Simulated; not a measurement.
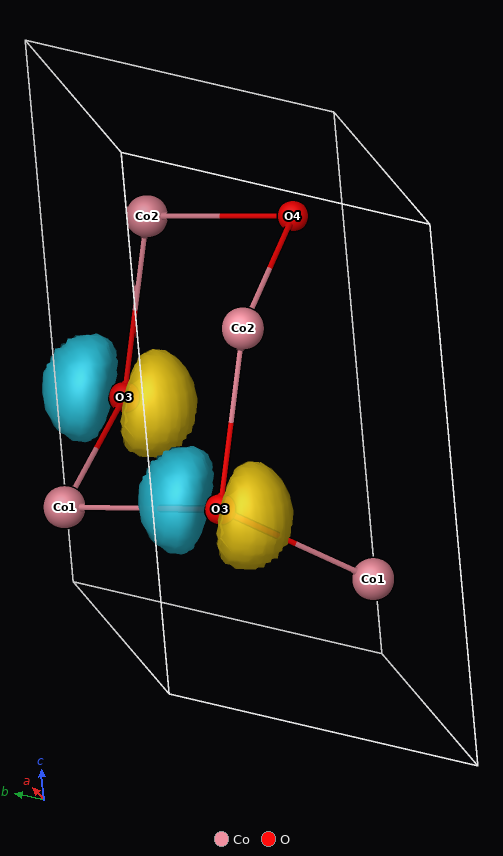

CoO: one atom of the 4-atom cell (and its periodic copies) was moved a little. Density after less density before, yellow at +0.4 and cyan at −0.4 e/Å³, seen at an oblique angle; cell a = 3.20 Å, b = 3.20 Å, c = 5.46 Å, α = 72.92°, β = 72.92°, γ = 60.00°. The lobes lie largely inside the PAW sphere, where the density is a smoothed one.

Space group R3m; the calculation finds a residual pressure of about 11 GPa at this fixed cell; spin-polarised. Net moment 0.0 μB in the 4-atom cell of the calculation; not all magnetic orders were tried. Effective Hubbard U: 3.3 eV on Co d. The cell comes from a database of computed structures, not from a measurement.

Level of theory: DFT PBE+U, scalar-relativistic, plane waves, PAW.

Question: Find the displaced atom and its direction.

Answer: O3 moved towards the yellow lobe, to the right in the picture. In the run the shift was 0.10 Å along [0 −1 0] in the axes of the cell drawn.

Question: How much does the computed force on the atom change?

Answer: The force on it changes by 0.99 eV/Å along the move, against it: a stiffness of about 9.9 eV/Å² for this sublattice shift.

Run times: of two timed runs behind this (inputs of 4 atoms), the shorter took 7.6 min of wall time and the longer 8 min, on 2 threads of Arm Neoverse N1. Launch command: `dft run input.yaml --threads 2 --pin off --max-ram 4096MiB --backend cpu --events-out ev --progress --plain --runs-dir out`. The hosts were shared with other jobs. The program was a development build.
